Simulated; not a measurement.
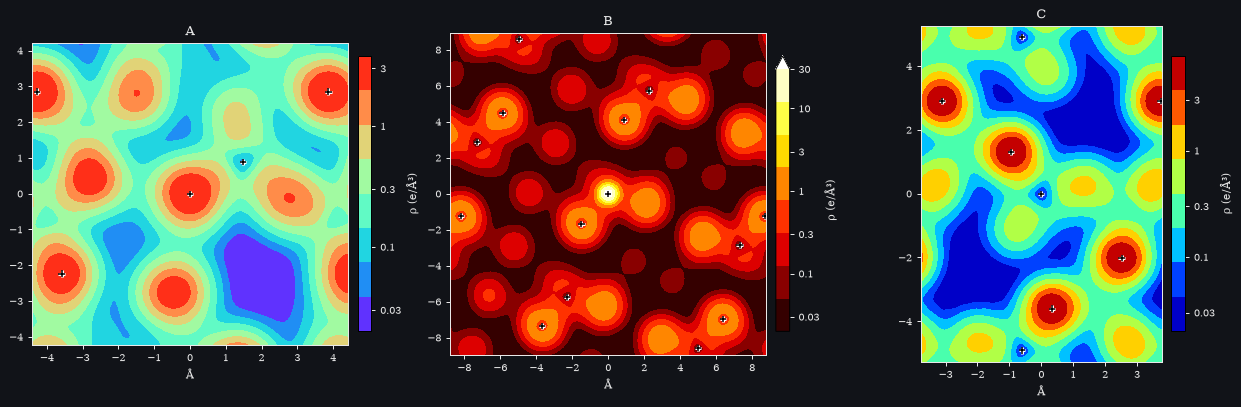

The valence charge density (pseudo) of 3 systems, each on a plane through atoms (crosses mark nuclei in the plane).

All numbers below come from DFT, PBE, plane-wave PAW, default files, scalar-relativistic.

System 1: Si₃N₄, the (111) plane of the conventional cell. Space group P6₃/m; computed pressure about 6 GPa in this cell.

```
Si N
1.0
     7.60440    0.00000    0.00000
    -3.80220    6.58560    0.00000
     0.00000    0.00000    2.90630
Si N
6 8
Direct
  0.76798 0.17409 0.25000
  0.59389 0.76798 0.75000
  0.82591 0.59389 0.25000
  0.23202 0.82591 0.75000
  0.40611 0.23202 0.25000
  0.17409 0.40611 0.75000
  0.02997 0.32988 0.25000
  0.70009 0.02997 0.75000
  0.67012 0.70009 0.25000
  0.97003 0.67012 0.75000
  0.29991 0.97003 0.25000
  0.32988 0.29991 0.75000
  0.66667 0.33333 0.25000
  0.33333 0.66667 0.75000
```

System 2: SiO₂, the (011̄) plane of the conventional cell. Space group P-4n2; a cell that goes back to a database of computed crystals (as listed there, or changed since), not necessarily the ambient phase; not relaxed (largest force 0.4 eV/Å); computed pressure about 5 GPa in this cell.

```
CELL_PARAMETERS angstrom
6.85758 0.00000 0.00000
0.00000 6.85758 0.00000
0.00000 0.00000 7.03307
ATOMIC_POSITIONS crystal
Si 0.20582 0.45101 0.94918
Si 0.04899 0.29418 0.55082
Si 0.95101 0.70582 0.55082
Si 0.45101 0.79418 0.05082
Si 0.79418 0.54899 0.94918
Si 0.70582 0.04899 0.44918
Si 0.29418 0.95101 0.44918
Si 0.54899 0.20582 0.05082
O 0.15694 0.81802 0.58324
O 0.34306 0.31802 0.08324
O 0.65694 0.68198 0.08324
O 0.00000 0.50000 0.05028
O 0.16079 0.33921 0.75000
O 0.50000 0.00000 0.94972
O 0.68198 0.34306 0.91676
O 0.31802 0.65694 0.91676
O 0.00000 0.50000 0.44972
O 0.84306 0.18198 0.58324
O 0.50000 0.00000 0.55028
O 0.18198 0.15694 0.41676
O 0.81802 0.84306 0.41676
O 0.66079 0.16079 0.25000
O 0.33921 0.83921 0.25000
O 0.83921 0.66079 0.75000
```

System 3: Si₁₁GeS₂₄ (cell with a defect), the (111) plane of the calculation cell. 

```
Ge Si S
1.0
    -2.78200    4.77250    8.32800
     5.56400   -9.54500    0.00000
     5.56400    9.54500   -5.55200
Ge Si S
1 11 24
Direct
  0.49907 0.24954 0.99999
  0.50084 0.25046 0.49984
  0.82889 0.91445 0.00001
  0.83445 0.91725 0.50024
  0.16922 0.58461 0.00000
  0.16752 0.58370 0.49991
  0.15905 0.07953 0.00002
  0.16756 0.08379 0.49995
  0.49904 0.74952 0.00000
  0.50100 0.75045 0.50011
  0.83909 0.41954 0.99998
  0.83425 0.41717 0.49994
  0.10418 0.09839 0.16567
  0.11124 0.10172 0.66509
  0.44466 0.76873 0.16573
  0.44404 0.76796 0.66492
  0.78963 0.44193 0.16862
  0.77746 0.43490 0.66487
  0.55767 0.23282 0.33493
  0.56477 0.23526 0.83135
  0.89084 0.89945 0.33518
  0.88332 0.89537 0.83436
  0.22439 0.56597 0.33501
  0.22369 0.56544 0.83427
  0.30334 0.98667 0.45357
  0.28953 0.97613 0.95282
  0.63714 0.65364 0.45422
  0.63314 0.65088 0.95385
  0.97006 0.32005 0.45380
  0.97347 0.32106 0.95366
  0.35245 0.34487 0.04720
  0.36491 0.34743 0.54600
  0.69467 0.01303 0.04616
  0.69847 0.01420 0.54633
  0.03523 0.68328 0.04631
  0.03171 0.68084 0.54608
```

Match each panel to its system.

Panel A is system 1, Si₃N₄: the plane holds Si and N. Si–N (1.74 Å): the density is about 1.1 e/Å³ at the midpoint. Panel B is system 3, Si₁₁GeS₂₄: the plane holds Ge, Si and S. Si–S (2.14 Å): the density is about 0.82 e/Å³ at the midpoint. Panel C is system 2, SiO₂: the plane holds Si and O. Si–O (1.61 Å): ρ at the midpoint is about 1.3 e/Å³.

Cost: 3 timed runs behind this (inputs of 14 to 36 atoms) took 28 s to 11 min of wall time each, on one thread of Arm Neoverse V1 or Arm Neoverse V2. Launch command of the longest: `dft run input.yaml --threads 1 --pin off --max-ram 3072MiB --backend cpu --events-out ev --progress --plain --runs-dir out`. The hosts were shared, and the program was a development build.
